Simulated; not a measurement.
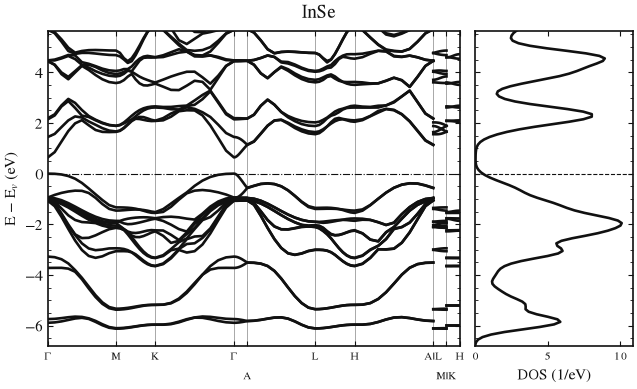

Band structure and density of states. Energies are counted from the top of the valence band. The DOS curve is built from the levels of the k mesh with Gaussians 0.55 eV wide, which also blur the band edges; ripples of that width can come from the mesh.

**What lattice type does the k path imply?**

A hexagonal (primitive) lattice: the path Γ–M–K–Γ–A–L–H–A|L–M|K–H runs through the special points of its Brillouin zone.

Input of the run:

```yaml
crystal:
  lattice:
    - [4.0473293151, 0.0, 0.0]
    - [-2.0236646576, 3.5050900044, 0.0]
    - [0.0, 0.0, 18.05206491]
  atoms:
    - { symbol: In, position: [0.3333333333, 0.6666666667, 0.07739049] }
    - { symbol: In, position: [0.3333333333, 0.6666666667, 0.92260951] }
    - { symbol: In, position: [0.0, 0.0, 0.42260632] }
    - { symbol: In, position: [0.0, 0.0, 0.57739368] }
    - { symbol: Se, position: [0.3333333333, 0.6666666667, 0.35298428] }
    - { symbol: Se, position: [0.3333333333, 0.6666666667, 0.64701572] }
    - { symbol: Se, position: [0.6666666667, 0.3333333333, 0.14699993] }
    - { symbol: Se, position: [0.6666666667, 0.3333333333, 0.85300007] }
hamiltonian:
  xc: pbesol
  pseudopotentials: { kind: paw }
kpoints:
  mp_grid: { grid: [8, 8, 2] }
  band_path:
    path:
      - [[0.0, 0.0, 0.0], [0.5, 0.0, 0.0], [0.3333333333, 0.3333333333, 0.0], [0.0, 0.0, 0.0], [0.0, 0.0, 0.5], [0.5, 0.0, 0.5], [0.3333333333, 0.3333333333, 0.5], [0.0, 0.0, 0.5]]
      - [[0.5, 0.0, 0.5], [0.5, 0.0, 0.0]]
      - [[0.3333333333, 0.3333333333, 0.0], [0.3333333333, 0.3333333333, 0.5]]
    npoints: 10
scf:
  occupations: { method: fermi_dirac, width: 0.05 }
  n_extra_bands: 20
output:
  forces: true
  stress: true
  eigenvalues: true
  fatbands: true
  write_density: true
  write_potential: true
  elf: true
  volumetric_format: npy
```

System: InSe, space group P-6m2 (No. 187), 8 atoms in the cell.

Level of theory: PBEsol, built-in PAW, no spin polarisation, no spin-orbit coupling, 8×8×2 k mesh, 420 eV cutoff, Fermi-Dirac smearing of 0.05 eV.

**Read off the fundamental gap and say whether it is direct.**

The bands leave a gap. The gap along this path is 0.64 eV and direct: both edges lie at Γ.

**What are the direct gaps at A, K and H?**

The direct gaps are 1.69 eV at A, 3.60 eV at K and 3.51 eV at H.

Spin-orbit coupling is left out, which matters for In and Se. The PAW data sets were made with another functional. LDA, GGA and most meta-GGA functionals understate gaps. Most measured crystals of this composition in the Crystallography Open Database have another space group (No. 160).

Run time: the PBEsol band structure behind this (8 atoms in its input) took 25 s of wall time on 4 threads of Intel Xeon 6975P-C (Granite Rapids), with a peak memory of 1.5 GiB. Command: `dft run input.yaml --threads 4 --pin off --max-ram 11264MiB --backend cpu --events-out ev --progress --plain --runs-dir out`. The host was shared, so the time is rough. The program was a development build.
